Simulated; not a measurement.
# SnP (I4mm): single point with r2SCAN+rVV10

Aim: the single point of SnP with r2SCAN+rVV10.

Program: an electronic-structure code. These are calculated values, not measurements. Logs are shortened: lines on timing, memory, paths and dates and some standing lists are left out, and cuts for length are marked.

### 1 The structure

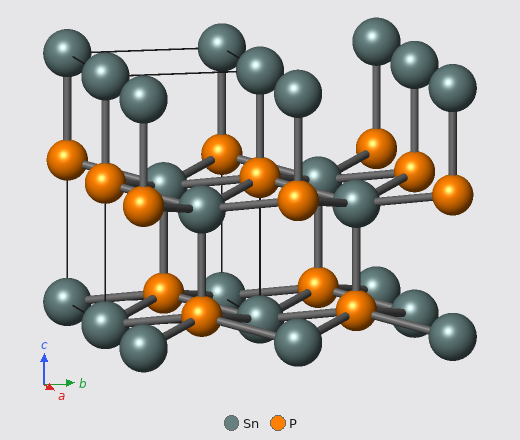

The structure, seen slightly off an axis (tin teal, phosphorus orange).

The cell comes from a database or a generator and needn't be the stable form of this composition.

### 2 Single point, r2SCAN+rVV10

input.yaml

```yaml
crystal:
  lattice:
    - [-1.9203422812, 1.9203422812, 3.0350411077]
    - [1.9203422812, -1.9203422812, 3.0350411077]
    - [1.9203422812, 1.9203422812, -3.0350411077]
  atoms:
    - { symbol: Sn, position: [0.0006089, 0.0006089, 0.0] }
    - { symbol: P, position: [0.5713921, 0.5713921, 0.0] }
hamiltonian:
  xc: r2scan
  pseudopotentials: { kind: paw, core: large }
  dispersion: rvv10
kpoints:
  mp_grid: { grid: [10, 10, 10] }
scf:
  occupations: { method: cold, width: 0.005 }
  n_extra_bands: 1
output:
  forces: true
  stress: true
  eigenvalues: true
```

Potentials or basis: built-in PAW.

The run is started by

```
> dft run input.yaml --threads 1 --pin off --max-ram 2560MiB --backend cpu --events-out ev --progress --plain --runs-dir out
```

The program printed:

```text
Warning: of Sn the run reads no dataset of the core that `hamiltonian.pseudopotentials.core` asks for: this build lists none beside the file that it uses, or the input names that file
Warning: RAYON_NUM_THREADS=1 ignored (pool sized by the plan → 1); use --threads N
scf.n_extra_bands = 1 over 10 filled bands (N_el = 19.0): the run solves 11 bands
Engine: dft, x86_64-unknown-linux-gnu
Pseudopotentials: kind: paw
Pseudopotential: Sn, paw, valence charge 14, recommended cutoff 500 eV (meta_gga), Sn.paw
Pseudopotential: P, paw, valence charge 5, recommended cutoff 500 eV (meta_gga), P.paw
Functional definition: r2SCAN+rVV10
  parameter k0 = 0.174
  parameter k1 = 0.065
  parameter a1 = 4.9479
  exchange = r2scan_x(k0 = k0, k1 = k1, a1 = a1)
  correlation = r2scan_c + rvv10(11.95, 0.0093)
Crystal: 2 atoms, lattice volume = 44.769 Å³
Basis set: ecut = 500 eV, 1135 PW (Γ), exchange–correlation on 144×144×144 points (64 copies of the dense FFT grid, shifted against one another)
Bands: 11, of which v1, the nominal top of the filled ones, is band 10 counted from 1 (9 counted from 0)
Symmetry: 8 space group operations
Space group: I4mm (ITA 107), of the structure as read, at distance tolerance 3.6e-5 Å
k-points: 102 of 1000 (time reversal used)
Non-local potential: Sn, projectors of the file, l = 0: 2, l = 1: 2, l = 2: 2, l = 3: 2
Non-local potential: P, projectors of the file, l = 0: 2, l = 1: 2, l = 2: 2
PAW form: soft (Blöchl's): semilocal exchange-correlation on the pseudo side does not see the compensation charge
rVV10 density: all electrons in the spheres
PAW frozen core: Sn, regenerated for the run's functional (the file was generated under x = pbe(κ = 0.804, μ = 0.2195149727645171), c = pbe(β = 0.06672455060314922))
PAW frozen core: P, regenerated for the run's functional (the file was generated under x = pbe(κ = 0.804, μ = 0.2195149727645171), c = pbe(β = 0.06672455060314922))
PAW one-centre angular grid: Sn, 590 points (default); XC on 249 of its mesh's 2787 points in the sphere
PAW one-centre angular grid: P, 302 points (default); XC on 160 Gauss nodes
Initial density: superposition of atomic densities (neutral atoms: chi_scale 0, normalization atom), corrected by the library's trained network
Initial wavefunctions: pseudopotential atomic-orbital guess
Functional: x = r2scan, c = r2scan + rvv10(b = 11.95, C = 0.0093); τ floored in thin density (d = 2e-4 eV/Å³)
SCF iter   1: F=—  HF=-6795.429363 eV  |F-HF|=—  |Δ(HF+E_count)|=         —  Δρ=5.27e-3  dr2=7.29e-3  dr2_τ=3.86e-3  ethr=1.77e-3  ⟨swp⟩=6.2  Hψ=7667  notcnv=0
preconditioner: auto → Kerker (q_TF=auto, 2.365 Å⁻¹)  [metal: Δε(μ)=0.011 eV  Ē_g=16.706 eV  σ=0.005 eV  W_gap=0.50  n_scr=14 (ndim 8)  ℏωp=24.2 eV  f_vac=0.000  D(μ)=4.72/eV (n_scr^D=60)]
SCF iter   2: F=—  HF=-6795.448151 eV  |F-HF|=—  |Δ(HF+E_count)|=   1.88e-2  S|Δr|=    0.00e0  Δρ=2.86e-3  dr2=1.92e-3  dr2_τ=5.87e-5  ethr=3.83e-5  ⟨swp⟩=3.9  Hψ=3626  notcnv=0
SCF iter   3: F=—  HF=-6795.448317 eV  |F-HF|=—  |Δ(HF+E_count)|=   1.66e-4  S|Δr|=    0.00e0  Δρ=7.74e-4  dr2=1.55e-4  dr2_τ=6.38e-6  ethr=1.01e-5  ⟨swp⟩=2.0  Hψ=1279  notcnv=0  defer=1
SCF iter   4: F=—  HF=-6795.448333 eV  |F-HF|=—  |Δ(HF+E_count)|=   1.57e-5  S|Δr|=    0.00e0  Δρ=1.15e-4  dr2=4.75e-6  dr2_τ=9.33e-7  ethr=8.14e-7  ⟨swp⟩=3.0  Hψ=2262  notcnv=0
SCF iter   5: F=—  HF=-6795.448335 eV  |F-HF|=—  |Δ(HF+E_count)|=   1.79e-6  S|Δr|=    0.00e0  Δρ=3.63e-5  dr2=6.95e-7  dr2_τ=3.48e-8  ethr=2.50e-8  ⟨swp⟩=3.0  Hψ=2221  notcnv=0
SCF iter   6: F=-6795.448335 eV  HF=-6795.448335 eV  |F-HF|=3.06e-9  |Δ(HF+E_count)|=   2.15e-7  S|Δr|=    0.00e0  Δρ=8.12e-6  dr2=4.62e-8  dr2_τ=2.39e-9  ethr=5.26e-10  ⟨swp⟩=5.0  Hψ=6465  notcnv=0
SCF 1 converged in 6 iterations: F = -6795.448335 eV  dr2 = 4.62e-8
SCF converged after 6 iterations
Stability not checked: this state was not tested for a lower state beside it, because cold or Methfessel-Paxton smearing, or corrected tetrahedra, fill the levels in a way that the test cannot read (fill_not_monotonic; see scf.lower_state_search)
Free energy (F): -6795.448335 eV
Harris-Foulkes:  -6795.448335 eV  (|F-HF|=3.06e-9)
Internal energy: -6795.448309 eV  (E = F + TS)
E sigma→0 (E₀):  -6795.448326 eV
Entropy (-TS):   -0.000026 eV (-0.013 meV/atom)
Fermi energy:    9.825409 eV
--- Per-component energies (eV) ---
  E_band       = -90.408972
  E_kinetic    = 255.763136
  E_local      = -996.507227  (includes V_loc(G=0)·N_el)
  E_nonlocal   = 0.757030
  E_hartree    = 590.960572
  E_xc         = -430.270466
  E_vxc        = -168.545802  (∫ρ·V_xc dr)
  E_paw        = -4736.006824  (= ΣΔE_a)
  E_vpaw       = -373.156486  (= ΣTr[D̂ρ^β])
  E_aug_tail   = 0.000000  (compensation charges beyond the density's cutoff)
  E_vtau       = 9.357077  (kinetic-family band-sum trace: ∫τ·v_τ [+ j·A + Jᵃ·Aᵃ] dr)
  E_ewald      = -1480.789009
  E_core_change = 0.644478  (= ΣΔE_core)
  E_smearing   = -0.000026  (= −TS)
  E_closure    = -0.000000  (closes the sum)
  Σ components = -6795.448335   (vs F -6795.448335, Δ=0.00e0)
--- Forces (eV/Å), atoms counted from 1 ---
  atom   1  Sn     0.00000000     0.00000000     0.03419900
  atom   2  P      0.00000000    -0.00000000    -0.03426256
  max |Σ_I F_I| component: 6.36e-5 eV/Å
--- Stress (GPa, compression-positive) ---
       -0.998195      -0.000000       0.000000
       -0.000000      -0.998195      -0.000000
        0.000000      -0.000000      -0.949251
  P = ⅓ Tr σ = -0.9819 GPa (-9.819 kbar)
--- Band table (eV; the first three rows and the last of 102) ---
  k-point 0: bands = ["-12.6631", "-12.6501", "-12.6405", "-12.6272", "-12.6272", "-4.0085", "7.9203", "8.0299", "8.0299", "8.5226", "13.7167"]
  k-point 1: bands = ["-12.6611", "-12.6447", "-12.6442", "-12.6290", "-12.6245", "-3.8197", "6.1929", "7.6843", "8.2037", "10.0786", "13.4909"]
  k-point 2: bands = ["-12.6642", "-12.6492", "-12.6348", "-12.6276", "-12.6176", "-3.2597", "4.8260", "6.9285", "7.4513", "10.6869", "13.1212"]
  k-point 101: bands = ["-12.7033", "-12.6611", "-12.6300", "-12.5940", "-12.5940", "-1.5982", "2.3367", "6.3419", "6.3419", "6.3657", "12.8232"]
```

Run time: 9.5 s. Hardware: 1 thread of INTEL XEON PLATINUM 8581C at 2.30GHz (Emerald Rapids), shared host; peak memory 0.66 GiB.

What came out:

```yaml
Free_energy: -6795.4483 eV
Pressure: -1.0 GPa
Largest_force: 0.034 eV/Å
Band_gap_on_the_k_mesh: none (metal or under the smearing width)
```

Forces in eV/Å, atoms in the order of the input:
```
Sn   0.000  0.000  0.034
P    0.000  0.000 -0.034
```

Levels at points of the mesh, in eV from the Fermi level:
```tsv
k point	band 7	band 8	band 9	band 10	band 11
(0.00, 0.00, 0.00)	-1.91	-1.80	-1.80	-1.30	3.89
(0.00, 0.00, -0.50)	-6.35	-5.91	-4.35	-3.16	1.93
(0.00, -0.50, 0.00)	-8.91	-2.28	-1.03	0.78	1.80
(-0.50, -0.50, -0.50)	-7.49	-3.48	-3.48	-3.46	3.00
```

### 3 The reference run

An earlier run on the cell as given: functional PBE; potentials or basis built-in PAW; cutoff 420 eV (not typed: the program's choice for these potentials); k mesh 10 × 10 × 10; occupations fermi-dirac, width 0.05 eV; no spin polarisation.

* Pressure: 1.5 GPa
* Largest force: 0.127 eV/Å
* Band gap on the k mesh: none (metal or under the smearing width)
